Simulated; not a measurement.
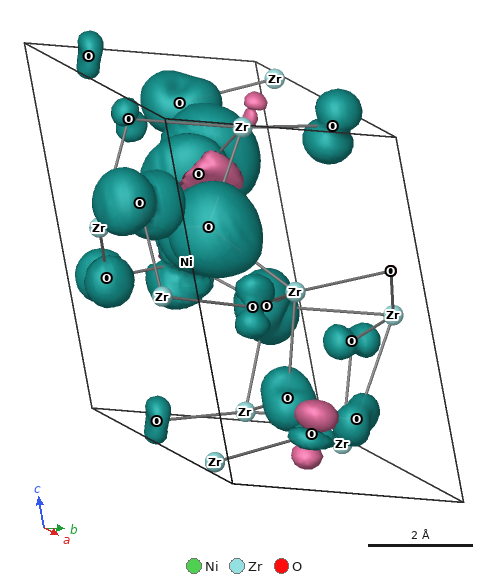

Figure. Zr$_{7}$NiO$_{16}$ (cell charge +1, with a compensating background) (cell with a defect). Isosurfaces of the magnetisation density (up minus down) at +0.005 (teal) and −0.005 e/Å³ (pink), seen slightly off an axis. Sticks mark near contacts.

Spin-polarised.

Level of theory: DFT PBEsol, scalar-relativistic, plane waves, PAW.

In a PAW calculation such maps are meaningful between the atoms, not at the nuclei.

### Which atoms carry the moments, and with what signs?

The largest spin moments sit on O: +0.4 μB in one cell of 24 atoms, with smaller moments on other sites: Ni (up to +0.08 μB) and O (up to +0.28 μB): with much of the spin spread outside that site. The cell of the calculation (24 atoms) carries 1.0 μB of net spin moment.

The PBEsol relaxation behind this (24 atoms in its input) took 2.2 min on 4 threads of Intel Xeon 6975P-C (Granite Rapids), with a peak memory of 1.2 GiB. The host was shared with other jobs. The program was a development build.
